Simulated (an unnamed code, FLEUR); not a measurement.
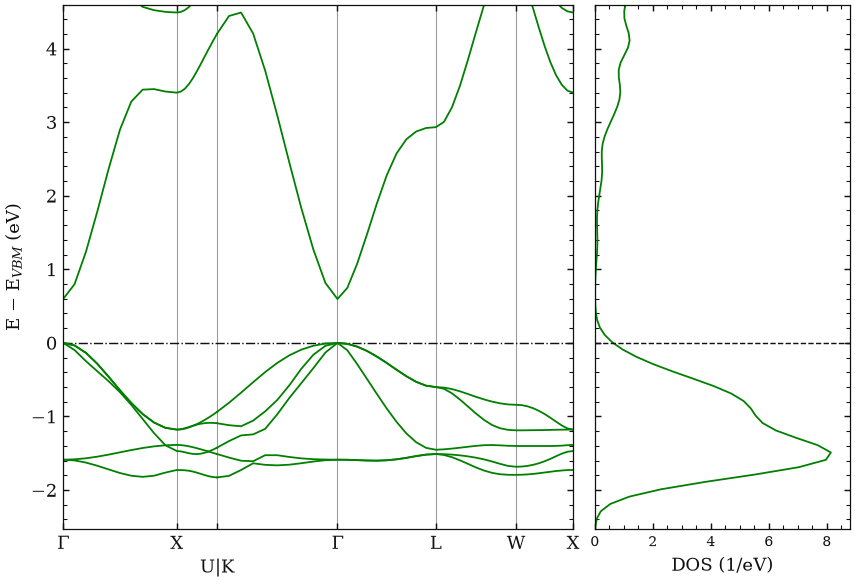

Band structure and density of states. Energies are counted from the top of the valence band. The DOS curve is built from the levels of the k mesh with Gaussians 0.55 eV wide, which also blur the band edges; ripples of that width can come from the mesh.

Which system does the plot belong to?
A. rocksalt YbS, space group Fm-3m (No. 225), 2 atoms in the primitive cell (cubic a = 5.677 Å); BLYP
B. zincblende CuCl, space group F-43m, 2 atoms in the primitive cell, relaxed with r2SCAN (cubic a = 5.357 Å); PBE
C. CuO, space group Cc (No. 9), 4 atoms in the primitive cell (a = 2.90 Å, b = 2.90 Å, c = 5.13 Å, α = 97.78°, β = 97.78°, γ = 72.32°); PBEsol+U
D. In, space group I4/mmm, 1 atom in the primitive cell (a = 3.251 Å, c = 4.947 Å (tetragonal axes)); AM05

B. The material is gapped. The gap along this path is 0.60 eV and direct: both edges lie at Γ. Three bands meet at the valence-band top at Γ: it is triply degenerate (spin aside). The direct gaps are 0.60 eV at Γ, 3.53 eV at L and 4.58 eV at X. A face-centred cubic lattice: the path Γ–X–U|K–Γ–L–W–X runs through the special points of its Brillouin zone.

Method: PBE, unnamed-code PAW set, no spin polarisation, no spin-orbit coupling, 8×8×8 k mesh, 420 eV cutoff, Fermi-Dirac smearing of 0.02 eV (unnamed code).

LDA, GGA and most meta-GGA functionals understate gaps.

Run times: PBE band structure in the unnamed code (2 atoms), 1.7 s on 2 threads; BLYP band structure in the unnamed code (2 atoms), 8.7 s on 2 threads. Each time covers all that its run computed. The hosts were shared, and the unnamed code was a development build.
